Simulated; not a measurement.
System: CaB2.

Input

```
crystal:
  lattice:
    - [3.1605662872, 0.0, 0.0]
    - [-1.5802831436, 2.7371306951, 0.0]
    - [0.0, 0.0, 3.9843607019]
  atoms:
    - { symbol: Ca, position: [0.0, 0.0, 0.0] }
    - { symbol: B, position: [0.6666666667, 0.3333333333, 0.5] }
    - { symbol: B, position: [0.3333333333, 0.6666666667, 0.5] }
hamiltonian:
  xc: pbe
  pseudopotentials: { kind: paw }
kpoints:
  mp_grid: { grid: [9, 9, 7] }
scf:
  occupations: { method: fermi_dirac, width: 0.05 }
output:
  forces: true
  stress: true
  eigenvalues: true
  write_density: true
  write_potential: true
  elf: true
  volumetric_format: npy
```

Run with:

```sh
dft run input.yaml --threads 2 --pin off --max-ram 5120MiB --backend cpu --events-out ev --progress --plain --runs-dir out
```

Below, planes, directions and counts refer to the conventional cell (a = 3.16 Å, b = 3.16 Å, c = 3.98 Å, α = 90.00°, β = 90.00°, γ = 120.00°).

Space group P6/mmm; a cell that goes back to a database of computed crystals (as listed there, or changed since), not necessarily the ambient phase; computed pressure about 8 GPa in this cell.

Theory: Kohn-Sham DFT of a periodic cell, PBE, built-in PAW.

Question: What will maps of the valence pseudo-density and electron localisation function show?

Answer: B–B (1.82 Å): ρ at the midpoint is about 0.76 e/Å³; the ELF peaks at about 0.90 between the atoms.
Ca–B (2.70 Å): the density is about 0.18 e/Å³ at the midpoint; the ELF peaks at about 0.65 in the valence shell of B, 0.8 Å from its nucleus, and is about 0.15 at the midpoint.

Question: Does the calculation make it a metal, or give it a gap?

Answer: It is gapless in this calculation (a metal or semimetal).

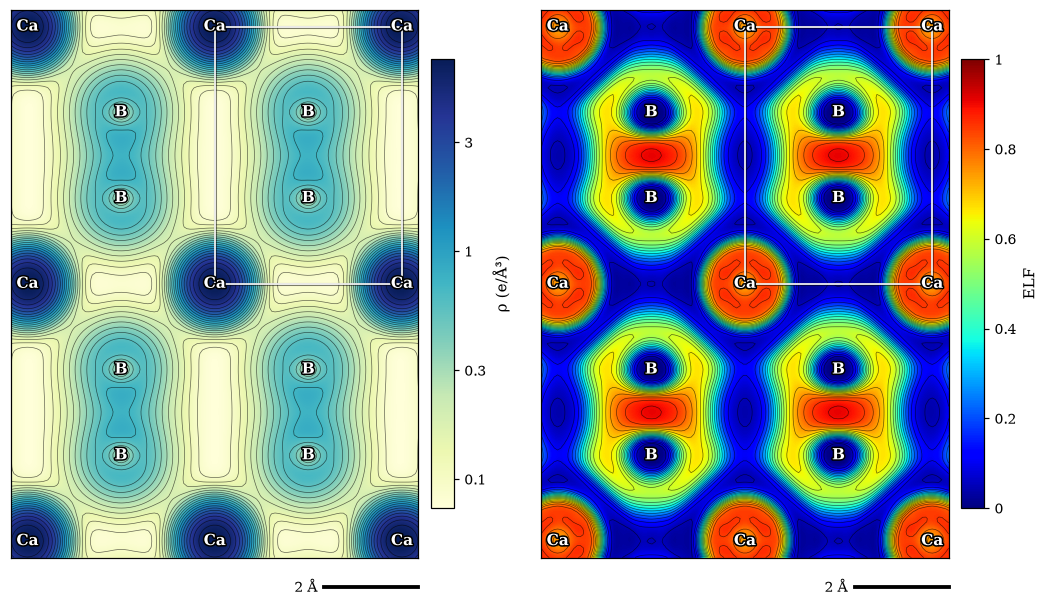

Computed valence pseudo-density and electron localisation function on the (110) plane of the conventional cell, in this order. 

The PBE single point behind this (3 atoms in its input) took 0.95 s (wall time) on 2 threads of Arm Neoverse V1, with a peak memory of 0.29 GiB. The host was shared, and the program was a development build.
